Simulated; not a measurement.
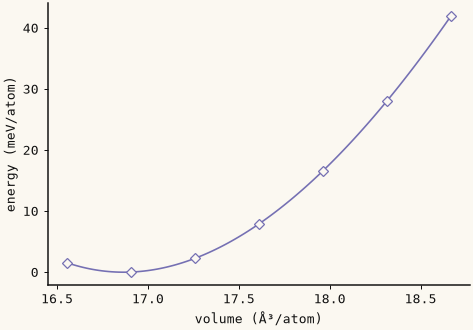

The figure shows the energy against volume for MgS, space group Fm-3m (No. 225).

The given structure:
```yaml
crystal:
  lattice:
    - [0.00000, 2.60165, 2.60165]
    - [2.60165, 0.00000, 2.60165]
    - [2.60165, 2.60165, 0.00000]
  atoms:
    - { symbol: S, position: [0.50000, 0.50000, 0.50000] }
    - { symbol: Mg, position: [0.00000, 0.00000, 0.00000] }
```

How it was computed, with an electronic-structure code: plane-wave DFT, no spin polarisation; energies at scaled volumes of the given cell, shape and fractions fixed, counted from the fit's minimum, third-order Birch-Murnaghan fit. Level: LDA.

k mesh 9×9×9; occupations Fermi–Dirac; smearing width 0.05 eV; potentials built-in PAW; wave cutoff 420 eV; density cutoff 1680 eV.

This calculation gives: equilibrium volume 16.87 Å³/atom and bulk modulus 83.2 GPa.

Now the level changes from LDA to r2SCAN. The second calculation uses wave cutoff 500.0 eV. Predict the effect.

The equilibrium volume rises from 16.87 to 17.61 Å³/atom (+4.4 %) and the bulk modulus falls from 83.2 to 79.8 GPa (−4.1 %).

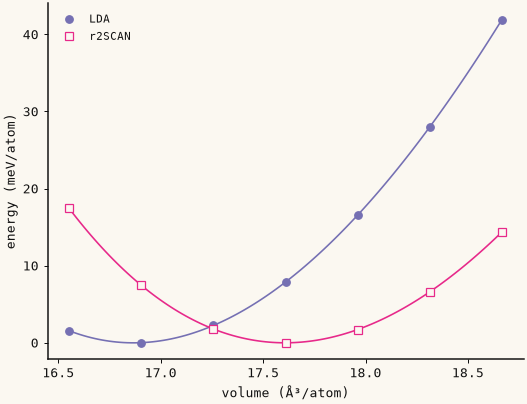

The two results together.

V0 and the bulk modulus come from third-order Birch–Murnaghan fits.

Wall time of the runs with 2 atoms in the input: LDA single point (7 runs), 0.55 to 0.79 s each on 2 threads; r2SCAN single point (7 runs), 2.4 to 4.3 s each on one thread; LDA equation of state, 4.6 s on 2 threads; r2SCAN equation of state, 23 s on one thread. They ran on Arm Neoverse V1 or Intel Xeon at 2.3 GHz. Each time covers all that its run computed. The hosts were shared, and the program was a development build.
